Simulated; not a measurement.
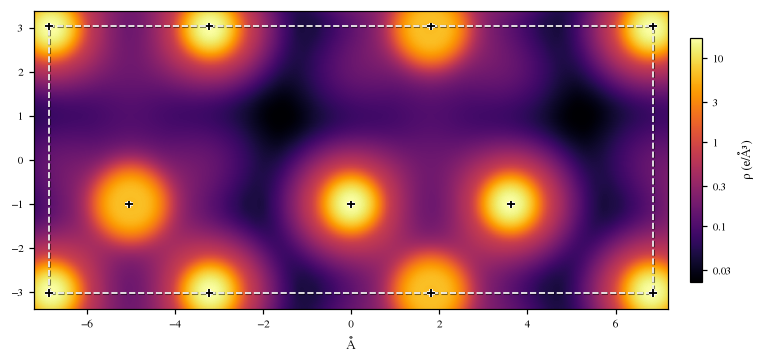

The valence pseudo-density on a plane through atoms (crosses mark nuclei in the plane).

Theory: DFT PBE+D3(BJ), scalar-relativistic, plane waves, PAW.

Candidates:
A. CdTe (slab), a = 4.68 Å, b = 4.68 Å, c = 28.00 Å, α = 90.00°, β = 90.00°, γ = 120.00°. 
B. Te2Mo, a = 3.50 Å, b = 3.50 Å, c = 13.70 Å, α = 90.00°, β = 90.00°, γ = 120.00°. Space group P6₃/mmc; computed without spin polarisation.

Question: Which system is this?

Answer: Candidate B: Te2Mo on the (110) plane of the conventional cell, which holds Te and Mo. Te–Mo (2.72 Å): ρ at the midpoint is about 0.45 e/Å³.

Timing: of two timed runs behind this, the shorter needed 54 s of wall time and the longer 60 s, on 1 to 2 threads of AMD EPYC 7571 or Arm Neoverse V1. Shared hosts; development build.
